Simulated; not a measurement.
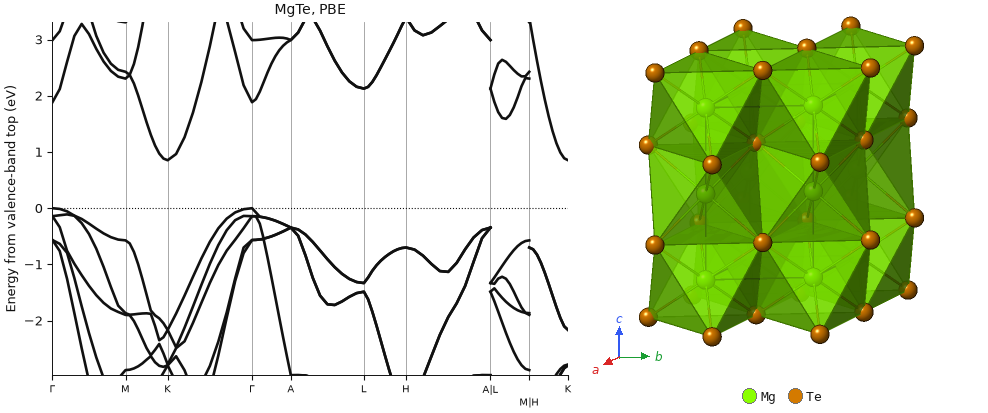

Band structure, beside the structure. Energies are counted from the top of the valence band.

Structure: NiAs-type MgTe, space group P6_3/mmc, 4 atoms in the cell, relaxed with r2SCAN; a = 4.210 Å, c = 6.861 Å (hexagonal axes).

Method: PBE, built-in PAW set, no spin polarisation, no spin-orbit coupling, 12×12×4 k mesh, 420 eV cutoff, Fermi-Dirac smearing of 0.02 eV.

What does the band structure say about the gap?

The material is gapped. The gap along this path is 0.85 eV and indirect, from the valence-band top at Γ to the conduction-band bottom at K; the smallest direct gap is 1.89 eV, at Γ.

What are the direct gaps at L, K and A?

The direct gaps are 3.46 eV at L, 3.02 eV at K and 3.34 eV at A.

How many bands meet at the valence-band top?

The top valence level at Γ is a single band, not degenerate (spin aside). The next level lies only 0.14 eV lower.

Spin-orbit coupling is left out, which matters for Te. LDA, GGA and most meta-GGA functionals understate gaps.

The PBE band structure behind this (4 atoms in its input) took 7.5 s on 2 threads of Arm Neoverse V2, with a peak memory of 0.47 GiB. Launch command: `dft run input.yaml --threads 2 --pin off --max-ram 2211MiB --backend cpu --events-out ev --progress --plain --runs-dir out`. The host was shared, so the time is rough. The program was a development build.
